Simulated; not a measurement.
System: VPt$_{2}$.

Input

```
crystal:
  lattice:
    - [-1.365, 1.9, 4.1615]
    - [1.365, -1.9, 4.1615]
    - [1.365, 1.9, -4.1615]
  atoms:
    - { symbol: V, position: [0.0, 0.0, 0.0] }
    - { symbol: Pt, position: [0.341, 0.341, 0.0] }
    - { symbol: Pt, position: [0.659, 0.659, 0.0] }
basis:
  ecutwfc: 500
kpoints:
  mp_grid: { grid: [18, 18, 18] }
hamiltonian:
  xc: r2scan
scf:
  occupations: { method: gaussian, width: 0.1 }
output:
  forces: true
  stress: true
  eigenvalues: true
  populations: true
  write_density: true
  write_potential: true
  elf: true
  volumetric_format: npy
```

Launched as:

```sh
dft run input.yaml --threads 1 --pin off --max-ram 2560MiB --backend cpu --events-out ev --progress --plain --runs-dir out
```

Below, planes, directions and counts refer to the conventional cell (a = 2.73 Å, b = 3.80 Å, c = 8.32 Å, α = 90.00°, β = 90.00°, γ = 90.00°).

Space group Immm; not relaxed (largest force 0.4 eV/Å); computed without spin polarisation.

Computed with an electronic-structure code, DFT r2SCAN, scalar-relativistic, plane waves, PAW.

> What will maps of the valence pseudo-density and electron localisation function show?

Pt–Pt (2.65 Å): the density is about 0.47 e/Å³ at the midpoint; the ELF is about 0.30 at the midpoint: no localised pair shows between them.
V–Pt (2.69 Å): the density is about 0.37 e/Å³ at the midpoint, with its minimum of 0.33 e/Å³ about 1.2 Å from V; the ELF is about 0.40 at the midpoint.
Pt–Pt (2.79 Å): ρ at the midpoint is about 0.36 e/Å³; the ELF is about 0.25 at the midpoint (no shared electron pair shows on this line).
V–Pt (2.84 Å): ρ is about 0.3 e/Å³ halfway, with its minimum of 0.26 e/Å³ about 1.2 Å from V; the ELF is about 0.40 at the midpoint.

> Does the calculation give a band gap?

It has no gap at the Fermi level in this calculation.

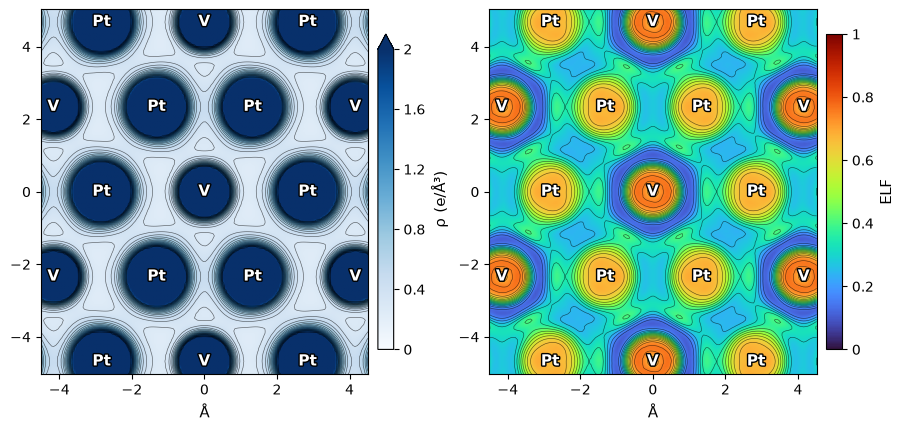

Computed valence pseudo-density and electron localisation function on the (11̄0) plane of the conventional cell, in this order. 

The density is the valence pseudo-density of a PAW calculation; it isn't the true density close to the nuclei.

A run of the r2SCAN single point behind this (3 atoms in its input) took 6.1 min of wall time on one thread of Arm Neoverse N1, with a peak memory of 1.3 GiB. The host was shared, so the time is rough. The program was a development build.
